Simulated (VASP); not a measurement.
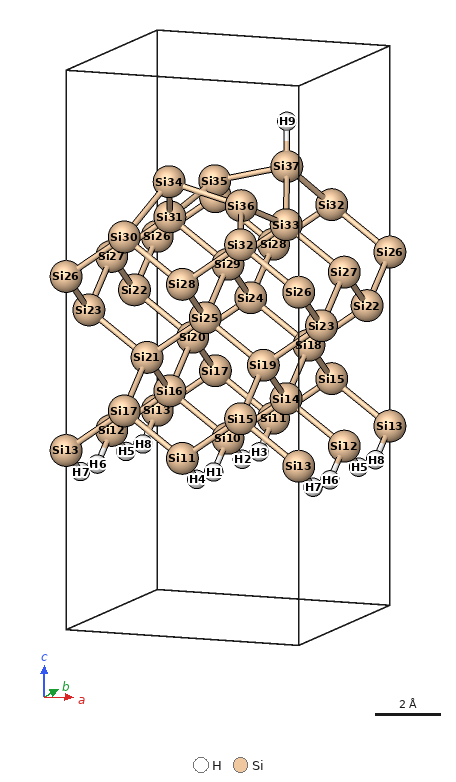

*The input geometry (ball-and-stick view of the cell of the calculation, with the vacuum cut short, seen slightly off an axis; atoms are numbered from 1 in the order of the input).*

# Geometry relaxation, with input and output: Si$_{28}$H$_{9}$ (part 1 of 10)

Si$_{28}$H$_{9}$ (slab, 37 atoms in the cell), computed with Kohn-Sham DFT of a periodic cell, PBE, VASP PAW PBE potentials, recommended (VASP 6.6.1).

The structure derives from an entry of the Crystallography Open Database. The run did not end well.

**INCAR**
```
PREC = Normal ; ENCUT = 450
EDIFF = 1E-6 ; ISMEAR = 0
SIGMA = 0.05 ; LREAL = Auto
LASPH = T ; NELM = 150
ALGO = Normal ; ISIF = 2
LWAVE = F ; LCHARG = F
ISPIN = 2 ; MAGMOM = 0 0 0 0 0 0 0 0 1 0 0 0 0 0 0 0 0 0 0 0 0 0 0 0 0 0 0 0 0 0 0 0 0 0 0 0 0
LORBIT = 11 ; LDIPOL = T
IDIPOL = 3 ; DIPOL = 0.5 0.5 0.445
GGA = PE ; IBRION = 2
NSW = 90 ; EDIFFG = -0.03
AMIX = 0.2 ; BMIX = 1E-4
AMIX_MAG = 0.8 ; BMIX_MAG = 1E-4
KPAR = 4 ; NCORE = 2
```

**KPOINTS**
```
Automatic mesh
0
Gamma
  4 4 1
```

**POSCAR**
```
Si28H9
1.0
    7.7337598000      0.0000000000      0.0000000000
    0.0000000000      7.7337598000      0.0000000000
    0.0000000000      0.0000000000     28.1632170000
H Si
9 28
Selective dynamics
Direct
    0.5000000000      0.3426916500      0.3018121100  F F F
    0.5000000000      0.6573083500      0.3018121100  F F F
    0.5000000000      0.8426916500      0.3018121100  F F F
    0.5000000000      0.1573083500      0.3018121100  F F F
    0.0000000000      0.6573083500      0.3018121100  F F F
    0.0000000000      0.3426916500      0.3018121100  F F F
    0.0000000000      0.1573083500      0.3018121100  F F F
    0.0000000000      0.8426916500      0.3018121100  F F F
    0.6550000000      0.7500000000      0.6775936500  T T T
    0.5000000000      0.5000000000      0.3323599700  F F F
    0.5000000000      0.0000000000      0.3323599700  F F F
    0.0000000000      0.5000000000      0.3323599700  F F F
    0.0000000000      0.0000000000      0.3323599700  F F F
    0.7500000000      0.5000000000      0.3809037300  F F F
    0.7500000000      0.0000000000      0.3809037300  F F F
    0.2500000000      0.5000000000      0.3809037300  F F F
    0.2500000000      0.0000000000      0.3809037300  F F F
    0.7500000000      0.7500000000      0.4294475000  F F F
    0.7500000000      0.2500000000      0.4294475000  F F F
    0.2500000000      0.7500000000      0.4294475000  F F F
    0.2500000000      0.2500000000      0.4294475000  F F F
    0.0000000000      0.7500000000      0.4779912600  T T T
    0.0000000000      0.2500000000      0.4779912600  T T T
    0.5000000000      0.7500000000      0.4779912600  T T T
    0.5000000000      0.2500000000      0.4779912600  T T T
    0.0000000000      0.0000000000      0.5265350200  T T T
    0.0000000000      0.5000000000      0.5265350200  T T T
    0.5000000000      0.0000000000      0.5265350200  T T T
    0.5000000000      0.5000000000      0.5265350200  T T T
    0.2500000000      0.0000000000      0.5750787800  T T T
    0.2500000000      0.5000000000      0.5750787800  T T T
    0.7500000000      0.0000000000      0.5750787800  T T T
    0.7500000000      0.5000000000      0.5750787800  T T T
    0.3450000000      0.2500000000      0.6271732700  T T T
    0.3450000000      0.7500000000      0.6058688900  T T T
    0.6550000000      0.2500000000      0.6058688900  T T T
    0.6550000000      0.7500000000      0.6271732700  T T T
```

Command:
```bash
cat potpaw_PBE.64/H/POTCAR potpaw_PBE.64/Si/POTCAR > POTCAR
mpirun -np 8 vasp_std > vasp.out
```

**OSZICAR**
```
N       E                     dE             d eps       ncg     rms          rms(c)
DAV:   1     0.595806882725E+03    0.59581E+03   -0.35853E+04  2880   0.977E+02
DAV:   2    -0.109614864831E+03   -0.70542E+03   -0.68447E+03  4024   0.192E+02
DAV:   3    -0.176942862826E+03   -0.67328E+02   -0.66590E+02  3416   0.598E+01
DAV:   4    -0.179624881301E+03   -0.26820E+01   -0.26707E+01  4208   0.136E+01
DAV:   5    -0.179709656425E+03   -0.84775E-01   -0.84738E-01  4192   0.245E+00    0.205E+01
DAV:   6    -0.178223355749E+03    0.14863E+01   -0.61660E+00  3872   0.850E+00    0.165E+01
DAV:   7    -0.181166577966E+03   -0.29432E+01   -0.18901E+01  4016   0.234E+01    0.104E+01
DAV:   8    -0.181912538989E+03   -0.74596E+00   -0.73558E+01  4704   0.360E+01    0.989E+00
DAV:   9    -0.173754374239E+03    0.81582E+01   -0.95794E+01  4720   0.270E+01    0.534E+00
DAV:  10    -0.175852520822E+03   -0.20981E+01   -0.24765E+01  3456   0.936E+00    0.331E+00
DAV:  11    -0.175545997909E+03    0.30652E+00   -0.25144E+00  3544   0.597E+00    0.196E+00
DAV:  12    -0.175595959452E+03   -0.49962E-01   -0.85889E-01  3656   0.256E+00    0.130E+00
DAV:  13    -0.175550533465E+03    0.45426E-01   -0.11406E-01  3696   0.122E+00    0.112E+00
DAV:  14    -0.175517954248E+03    0.32579E-01   -0.52428E-02  4032   0.110E+00    0.880E-01
DAV:  15    -0.175490272176E+03    0.27682E-01   -0.63193E-02  3896   0.136E+00    0.506E-01
DAV:  16    -0.175491300789E+03   -0.10286E-02   -0.79860E-02  3648   0.886E-01    0.247E-01
DAV:  17    -0.175491766416E+03   -0.46563E-03   -0.16643E-02  3464   0.380E-01    0.276E-01
DAV:  18    -0.175491936403E+03   -0.16999E-03   -0.19583E-03  3880   0.119E-01    0.308E-01
DAV:  19    -0.175491974285E+03   -0.37882E-04   -0.96926E-05  3992   0.277E-02    0.326E-01
DAV:  20    -0.175491776348E+03    0.19794E-03   -0.95820E-04  3536   0.128E-01    0.209E-01
DAV:  21    -0.175492205886E+03   -0.42954E-03   -0.31703E-03  3488   0.169E-01    0.237E-01
DAV:  22    -0.175492174616E+03    0.31270E-04   -0.11200E-03  3544   0.103E-01    0.293E-01
DAV:  23    -0.175492140933E+03    0.33683E-04   -0.13006E-04  3880   0.298E-02    0.301E-01
DAV:  24    -0.175492072329E+03    0.68604E-04   -0.12767E-05  3856   0.130E-02    0.291E-01
DAV:  25    -0.175491610814E+03    0.46152E-03   -0.24544E-04  3480   0.635E-02    0.224E-01
DAV:  26    -0.175491388249E+03    0.22256E-03   -0.47972E-04  3616   0.826E-02    0.167E-01
DAV:  27    -0.175491408235E+03   -0.19986E-04   -0.23050E-04  3568   0.444E-02    0.168E-01
DAV:  28    -0.175491407333E+03    0.90164E-06   -0.72513E-06  3800   0.858E-03
   1 F= -.17549141E+03 E0= -.17548911E+03  d E =-.175491E+03  mag=     0.4884
       N       E                     dE             d eps       ncg     rms          rms(c)
DAV:   1    -0.175769416824E+03   -0.27801E+00   -0.17351E+01  2952   0.108E+01    0.204E+00
DAV:   2    -0.175921791942E+03   -0.15238E+00   -0.17160E+00  3592   0.359E+00    0.123E+00
DAV:   3    -0.175913595263E+03    0.81967E-02   -0.54623E-02  3952   0.683E-01    0.984E-01
DAV:   4    -0.175906601061E+03    0.69942E-02   -0.24252E-02  3336   0.440E-01    0.483E-01
DAV:   5    -0.175907996353E+03   -0.13953E-02   -0.16056E-02  3496   0.336E-01    0.193E-01
DAV:   6    -0.175908085597E+03   -0.89243E-04   -0.26999E-03  3672   0.284E-01    0.122E-01
DAV:   7    -0.175907935036E+03    0.15056E-03   -0.27512E-03  3576   0.358E-01    0.810E-02
DAV:   8    -0.175907567176E+03    0.36786E-03   -0.17243E-03  3720   0.230E-01    0.485E-02
DAV:   9    -0.175907614086E+03   -0.46910E-04   -0.66384E-04  3544   0.634E-02    0.338E-02
DAV:  10    -0.175907596994E+03    0.17092E-04   -0.28419E-05  3632   0.291E-02    0.261E-02
DAV:  11    -0.175907592343E+03    0.46514E-05   -0.45221E-05  3584   0.203E-02    0.125E-02
DAV:  12    -0.175907591044E+03    0.12987E-05   -0.11280E-05  3424   0.974E-03    0.700E-03
DAV:  13    -0.175907590657E+03    0.38737E-06   -0.41764E-06  3224   0.537E-03
   2 F= -.17590759E+03 E0= -.17590491E+03  d E =-.416183E+00  mag=     0.4885
       N       E                     dE             d eps       ncg     rms          rms(c)
DAV:   1    -0.175918904998E+03   -0.11314E-01   -0.51435E-01  2976   0.184E+00    0.313E-01
DAV:   2    -0.175922634804E+03   -0.37298E-02   -0.43067E-02  3616   0.573E-01    0.192E-01
DAV:   3    -0.175922375248E+03    0.25956E-03   -0.15374E-03  3832   0.135E-01    0.148E-01
DAV:   4    -0.175922379033E+03   -0.37852E-05   -0.13804E-03  3680   0.186E-01    0.819E-02
DAV:   5    -0.175922369604E+03    0.94291E-05   -0.16549E-03  3888   0.264E-01    0.422E-02
DAV:   6    -0.175922254114E+03    0.11549E-03   -0.76114E-04  3808   0.159E-01    0.278E-02
DAV:   7    -0.175922241738E+03    0.12376E-04   -0.22736E-04  3360   0.451E-02    0.185E-02
DAV:   8    -0.175922240543E+03    0.11950E-05   -0.28300E-05  3904   0.253E-02    0.149E-02
DAV:   9    -0.175922238955E+03    0.15875E-05   -0.15181E-05  3376   0.113E-02    0.912E-03
DAV:  10    -0.175922238394E+03    0.56108E-06   -0.53000E-06  3520   0.744E-03
   3 F= -.17592224E+03 E0= -.17591962E+03  d E =-.430831E+00  mag=     0.4872
       N       E                     dE             d eps       ncg     rms          rms(c)
DAV:   1    -0.176086516266E+03   -0.16428E+00   -0.35386E+00  2904   0.518E+00    0.945E-01
DAV:   2    -0.176100788978E+03   -0.14273E-01   -0.19379E-01  3576   0.126E+00    0.443E-01
DAV:   3    -0.176098022560E+03    0.27664E-02   -0.12433E-02  3800   0.328E-01    0.301E-01
DAV:   4    -0.176097677859E+03    0.34470E-03   -0.59902E-03  3776   0.337E-01    0.161E-01
DAV:   5    -0.176097859045E+03   -0.18119E-03   -0.56812E-03  3776   0.418E-01    0.122E-01
DAV:   6    -0.176097557700E+03    0.30135E-03   -0.22683E-03  3752   0.306E-01    0.685E-02
DAV:   7    -0.176097446354E+03    0.11135E-03   -0.89452E-04  3592   0.128E-01    0.505E-02
DAV:   8    -0.176097449600E+03   -0.32463E-05   -0.31914E-04  3928   0.504E-02    0.362E-02
DAV:   9    -0.176097448211E+03    0.13892E-05   -0.44828E-05  3680   0.251E-02    0.275E-02
DAV:  10    -0.176097448083E+03    0.12803E-06   -0.27563E-05  3584   0.130E-02    0.146E-02
DAV:  11    -0.176097446448E+03    0.16353E-05   -0.16961E-05  3392   0.128E-02    0.499E-03
DAV:  12    -0.176097446576E+03   -0.12870E-06   -0.40964E-06  3264   0.537E-03
   4 F= -.17609745E+03 E0= -.17609468E+03  d E =-.175208E+00  mag=     0.4891
       N       E                     dE             d eps       ncg     rms          rms(c)
DAV:   1    -0.176135205527E+03   -0.37759E-01   -0.20296E+00  2896   0.394E+00    0.732E-01
DAV:   2    -0.176143642505E+03   -0.84370E-02   -0.11360E-01  3576   0.964E-01    0.348E-01
DAV:   3    -0.176141883192E+03    0.17593E-02   -0.73620E-03  3816   0.254E-01    0.235E-01
DAV:   4    -0.176141637899E+03    0.24529E-03   -0.37862E-03  3728   0.264E-01    0.121E-01
DAV:   5    -0.176141761243E+03   -0.12334E-03   -0.34901E-03  3792   0.322E-01    0.958E-02
DAV:   6    -0.176141577217E+03    0.18403E-03   -0.12876E-03  3760   0.229E-01    0.540E-02
DAV:   7    -0.176141512151E+03    0.65065E-04   -0.51579E-04  3624   0.973E-02    0.412E-02
DAV:   8    -0.176141514237E+03   -0.20862E-05   -0.19330E-04  3896   0.387E-02    0.279E-02
DAV:   9    -0.176141512900E+03    0.13372E-05   -0.24777E-05  3704   0.190E-02    0.205E-02
DAV:  10    -0.176141512641E+03    0.25942E-06   -0.13984E-05  3640   0.102E-02    0.113E-02
DAV:  11    -0.176141512034E+03    0.60708E-06   -0.90148E-06  3512   0.985E-03
   5 F= -.17614151E+03 E0= -.17613865E+03  d E =-.219274E+00  mag=     0.4906
       N       E                     dE             d eps       ncg     rms          rms(c)
DAV:   1    -0.176203117157E+03   -0.61605E-01   -0.14677E+00  2896   0.350E+00    0.497E-01
DAV:   2    -0.176208921974E+03   -0.58048E-02   -0.65802E-02  3784   0.724E-01    0.295E-01
DAV:   3    -0.176208293987E+03    0.62799E-03   -0.28097E-03  3888   0.156E-01    0.210E-01
DAV:   4    -0.176207958602E+03    0.33538E-03   -0.29972E-03  3408   0.133E-01    0.651E-02
DAV:   5    -0.176208032779E+03   -0.74177E-04   -0.85516E-04  3632   0.879E-02    0.486E-02
DAV:   6    -0.176208028400E+03    0.43784E-05   -0.18418E-04  3648   0.697E-02    0.309E-02
DAV:   7    -0.176208013038E+03    0.15362E-04   -0.92560E-05  3720   0.636E-02    0.251E-02
DAV:   8    -0.176208005835E+03    0.72036E-05   -0.81421E-05  3640   0.396E-02    0.135E-02
DAV:   9    -0.176208007776E+03   -0.19412E-05   -0.28191E-05  3704   0.138E-02    0.937E-03
DAV:  10    -0.176208006719E+03    0.10572E-05   -0.20229E-06  2608   0.999E-03    0.709E-03
DAV:  11    -0.176208006813E+03   -0.94236E-07   -0.50032E-06  3176   0.556E-03
   6 F= -.17620801E+03 E0= -.17620525E+03  d E =-.664948E-01  mag=     0.4905
       N       E                     dE             d eps       ncg     rms          rms(c)
DAV:   1    -0.176219585489E+03   -0.11579E-01   -0.82688E-01  2920   0.263E+00    0.378E-01
DAV:   2    -0.176222851374E+03   -0.32659E-02   -0.37448E-02  3768   0.546E-01    0.226E-01
DAV:   3    -0.176222478596E+03    0.37278E-03   -0.16225E-03  3896   0.118E-01    0.163E-01
DAV:   4    -0.176222274721E+03    0.20387E-03   -0.15877E-03  3504   0.109E-01    0.500E-02
DAV:   5    -0.176222343580E+03   -0.68859E-04   -0.67526E-04  3680   0.110E-01    0.387E-02
DAV:   6    -0.176222317299E+03    0.26281E-04   -0.20408E-04  3640   0.879E-02    0.241E-02
DAV:   7    -0.176222305718E+03    0.11581E-04   -0.75202E-05  3672   0.451E-02    0.209E-02
DAV:   8    -0.176222304849E+03    0.86866E-06   -0.54009E-05  3536   0.193E-02    0.132E-02
DAV:   9    -0.176222304622E+03    0.22772E-06   -0.48866E-06  3440   0.963E-03
   7 F= -.17622230E+03 E0= -.17621964E+03  d E =-.807926E-01  mag=     0.4900
       N       E                     dE             d eps       ncg     rms          rms(c)
DAV:   1    -0.176259166003E+03   -0.36861E-01   -0.68965E-01  2944   0.236E+00    0.336E-01
DAV:   2    -0.176263207396E+03   -0.40414E-02   -0.47101E-02  3664   0.609E-01    0.232E-01
DAV:   3    -0.176263111549E+03    0.95847E-04   -0.20996E-03  3688   0.144E-01    0.185E-01
DAV:   4    -0.176263137815E+03   -0.26266E-04   -0.23137E-03  3576   0.197E-01    0.876E-02
DAV:   5    -0.176263188147E+03   -0.50332E-04   -0.22462E-03  3816   0.295E-01    0.463E-02
DAV:   6    -0.176263021947E+03    0.16620E-03   -0.94952E-04  3728   0.181E-01    0.278E-02
DAV:   7    -0.176263033126E+03   -0.11178E-04   -0.34079E-04  3656   0.481E-02    0.270E-02
DAV:   8    -0.176263026400E+03    0.67257E-05   -0.33127E-05  3664   0.262E-02    0.209E-02
DAV:   9    -0.176263023313E+03    0.30873E-05   -0.48290E-05  3472   0.179E-02    0.973E-03
DAV:  10    -0.176263024507E+03   -0.11945E-05   -0.12754E-05  3656   0.886E-03    0.540E-03
DAV:  11    -0.176263024327E+03    0.18037E-06   -0.10365E-06  2352   0.404E-03
   8 F= -.17626302E+03 E0= -.17626039E+03  d E =-.407197E-01  mag=     0.4894
       N       E                     dE             d eps       ncg     rms          rms(c)
DAV:   1    -0.176276052597E+03   -0.13028E-01   -0.90272E-01  2928   0.269E+00    0.377E-01
DAV:   2    -0.176281236563E+03   -0.51840E-02   -0.60599E-02  3672   0.694E-01    0.259E-01
DAV:   3    -0.176281104993E+03    0.13157E-03   -0.26416E-03  3680   0.167E-01    0.207E-01
DAV:   4    -0.176281165691E+03   -0.60698E-04   -0.28077E-03  3624   0.237E-01    0.101E-01
DAV:   5    -0.176281179753E+03   -0.14062E-04   -0.29560E-03  3848   0.347E-01    0.519E-02
DAV:   6    -0.176280966946E+03    0.21281E-03   -0.12208E-03  3752   0.204E-01    0.319E-02
DAV:   7    -0.176280984298E+03   -0.17352E-04   -0.44812E-04  3712   0.555E-02    0.312E-02
DAV:   8    -0.176280973419E+03    0.10879E-04   -0.44273E-05  3712   0.307E-02    0.242E-02
DAV:   9    -0.176280967928E+03    0.54906E-05   -0.66633E-05  3536   0.212E-02    0.114E-02
DAV:  10    -0.176280969349E+03   -0.14210E-05   -0.17172E-05  3544   0.108E-02    0.616E-03
DAV:  11    -0.176280969191E+03    0.15825E-06   -0.16895E-06  2632   0.436E-03
   9 F= -.17628097E+03 E0= -.17627824E+03  d E =-.586646E-01  mag=     0.4879
       N       E                     dE             d eps       ncg     rms          rms(c)
DAV:   1    -0.176305736792E+03   -0.24767E-01   -0.40443E-01  2880   0.179E+00    0.288E-01
DAV:   2    -0.176307218978E+03   -0.14822E-02   -0.21940E-02  3688   0.406E-01    0.154E-01
DAV:   3    -0.176307175857E+03    0.43120E-04   -0.18423E-03  3624   0.130E-01    0.109E-01
DAV:   4    -0.176307248505E+03   -0.72647E-04   -0.14500E-03  3648   0.155E-01    0.680E-02
DAV:   5    -0.176307238682E+03    0.98229E-05   -0.10514E-03  3728   0.178E-01    0.396E-02
DAV:   6    -0.176307213279E+03    0.25403E-04   -0.47636E-04  3632   0.108E-01    0.258E-02
DAV:   7    -0.176307218212E+03   -0.49334E-05   -0.18556E-04  3616   0.349E-02    0.216E-02
DAV:   8    -0.176307214431E+03    0.37818E-05   -0.20870E-05  3632   0.267E-02    0.155E-02
DAV:   9    -0.176307215533E+03   -0.11028E-05   -0.31475E-05  3448   0.149E-02    0.606E-03
DAV:  10    -0.176307216049E+03   -0.51552E-06   -0.66007E-06  3392   0.628E-03
  10 F= -.17630722E+03 E0= -.17630431E+03  d E =-.262469E-01  mag=     0.4868
       N       E                     dE             d eps       ncg     rms          rms(c)
DAV:   1    -0.176323164098E+03   -0.15949E-01   -0.13030E+00  2880   0.323E+00    0.501E-01
DAV:   2    -0.176328019699E+03   -0.48556E-02   -0.68130E-02  3688   0.725E-01    0.271E-01
DAV:   3    -0.176327703561E+03    0.31614E-03   -0.48092E-03  3640   0.228E-01    0.190E-01
DAV:   4    -0.176327883627E+03   -0.18007E-03   -0.39654E-03  3680   0.300E-01    0.117E-01
DAV:   5    -0.176327683186E+03    0.20044E-03   -0.29602E-03  3816   0.325E-01    0.663E-02
DAV:   6    -0.176327622477E+03    0.60710E-04   -0.11750E-03  3656   0.178E-01    0.443E-02
DAV:   7    -0.176327627542E+03   -0.50656E-05   -0.47264E-04  3640   0.577E-02    0.363E-02
DAV:   8    -0.176327612147E+03    0.15395E-04   -0.52133E-05  3600   0.441E-02    0.254E-02
DAV:   9    -0.176327613872E+03   -0.17244E-05   -0.73863E-05  3360   0.223E-02    0.101E-02
DAV:  10    -0.176327614510E+03   -0.63812E-06   -0.97673E-06  3888   0.870E-03
  11 F= -.17632761E+03 E0= -.17632486E+03  d E =-.466453E-01  mag=     0.4939
       N       E                     dE             d eps       ncg     rms          rms(c)
DAV:   1    -0.176352446410E+03   -0.24833E-01   -0.65650E-01  2880   0.224E+00    0.293E-01
DAV:   2    -0.176354511314E+03   -0.20649E-02   -0.26127E-02  3680   0.447E-01    0.181E-01
DAV:   3    -0.176354386783E+03    0.12453E-03   -0.16310E-03  3816   0.120E-01    0.127E-01
DAV:   4    -0.176354391853E+03   -0.50696E-05   -0.11410E-03  3648   0.155E-01    0.727E-02
DAV:   5    -0.176354352908E+03    0.38945E-04   -0.10319E-03  3792   0.194E-01    0.360E-02
DAV:   6    -0.176354315832E+03    0.37076E-04   -0.40031E-04  3712   0.120E-01    0.245E-02
DAV:   7    -0.176354319361E+03   -0.35292E-05   -0.16637E-04  3440   0.354E-02    0.176E-02
DAV:   8    -0.176354315968E+03    0.33932E-05   -0.14561E-05  3648   0.214E-02    0.133E-02
DAV:   9    -0.176354315310E+03    0.65790E-06   -0.18434E-05  3336   0.122E-02    0.723E-03
DAV:  10    -0.176354315478E+03   -0.16842E-06   -0.32864E-06  2840   0.481E-03
  12 F= -.17635432E+03 E0= -.17635182E+03  d E =-.267010E-01  mag=     0.4993
       N       E                     dE             d eps       ncg     rms          rms(c)
DAV:   1    -0.176363491057E+03   -0.91757E-02   -0.47241E+00  2880   0.606E+00    0.767E-01
DAV:   2    -0.176379132892E+03   -0.15642E-01   -0.18564E-01  3720   0.119E+00    0.477E-01
DAV:   3    -0.176377834345E+03    0.12985E-02   -0.86880E-03  3856   0.274E-01    0.346E-01
DAV:   4    -0.176377064222E+03    0.77012E-03   -0.43233E-03  3584   0.271E-01    0.166E-01
DAV:   5    -0.176377442249E+03   -0.37803E-03   -0.51680E-03  3744   0.404E-01    0.772E-02
DAV:   6    -0.176377067665E+03    0.37458E-03   -0.21588E-03  3808   0.313E-01    0.521E-02
DAV:   7    -0.176377029716E+03    0.37948E-04   -0.65501E-04  3496   0.103E-01    0.401E-02
DAV:   8    -0.176377028934E+03    0.78206E-06   -0.19927E-04  3848   0.403E-02    0.357E-02
```

Time and hardware: the PBE relaxation behind this (37 atoms in its input) was stopped at its time limit after 3.3 h of wall time on 8 MPI ranks of Intel Xeon Platinum 8175M (Skylake/Cascade Lake). The host was shared with other jobs.
